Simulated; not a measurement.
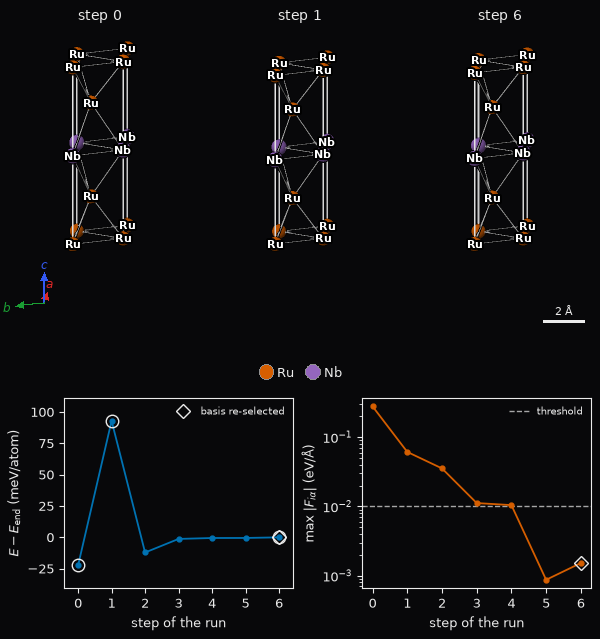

Frames of a relaxation of a crystal of NbRu3 (set up in P-6m2), marked on the history of the run. The picture is a ball-and-stick view of the cell of the calculation, seen from a free direction.

The run lets cell and atoms move.

Method: Kohn-Sham DFT of a periodic cell, PBEsol, built-in PAW.

Input file:
```yaml
crystal:
  lattice:
    - [2.7750604702, 0.0, 0.0]
    - [-1.3875302351, 2.4032728643, 0.0]
    - [0.0, 0.0, 9.013267]
  atoms:
    - { symbol: Ru, position: [0.3333333333, 0.6666666667, 0.235094] }
    - { symbol: Ru, position: [0.3333333333, 0.6666666667, 0.764906] }
    - { symbol: Ru, position: [0.0, 0.0, 0.0] }
    - { symbol: Nb, position: [0.0, 0.0, 0.5] }
hamiltonian:
  xc: pbesol
  pseudopotentials: { kind: paw }
kpoints:
  mp_grid: { grid: [11, 11, 3] }
scf:
  occupations: { method: fermi_dirac, width: 0.05 }
output:
  forces: true
  stress: true
  eigenvalues: true
relax:
  f_tol: 0.01
  max_steps: 40
  cell: { stress_tol: 0.05, p_target: 20.0 }
```

Launched with:
```bash
dft run input.yaml --threads 2 --pin off --max-ram 5632MiB --backend cpu --events-out ev --progress --plain --runs-dir out
```

What happens along the run?

The largest moves relative to the cell, 0.008 Å, are those of Ru atoms. Nb stays in place. The drawn cell changes as follows: a = b 2.775 → 2.673 Å (−3.7 %), c 9.013 → 8.722 Å (−3.2 %); the volume changes by −10.2 %. Near-neighbour distances that change, for instance: Nb–Ru 2.875 → 2.772 Å, Ru–Ru 2.775 → 2.673 Å, Nb–Nb 2.775 → 2.673 Å, Ru–Ru 2.657 → 2.572 Å. The space group stays P-6m2 (No. 187). The energy rises by 22.4 meV per atom in 5 accepted moves (6 points after the start). With the target pressure of 20 GPa, the enthalpy E + pV changes by −170 meV per atom. The largest force component goes from 0.28 to 0.0015 eV/Å. Pressure: −12.29 GPa at the start and 20.04 GPa at the end. At 1 point the geometry stayed and the basis and grid were re-selected for the new cell (energy shift of 0.5 meV per atom at most each time). The run took 24 s on 2 threads of Arm Neoverse V1, with other jobs on the host, peak memory 0.36 GiB. Energy changes below include the shifts from bases selected anew. From step 0 to 1: Ru atoms move most (0.02 Å), volume −13.8 %, energy +115 meV per atom. From step 1 to 6: volume +4.1 %, energy −93.0 meV per atom.
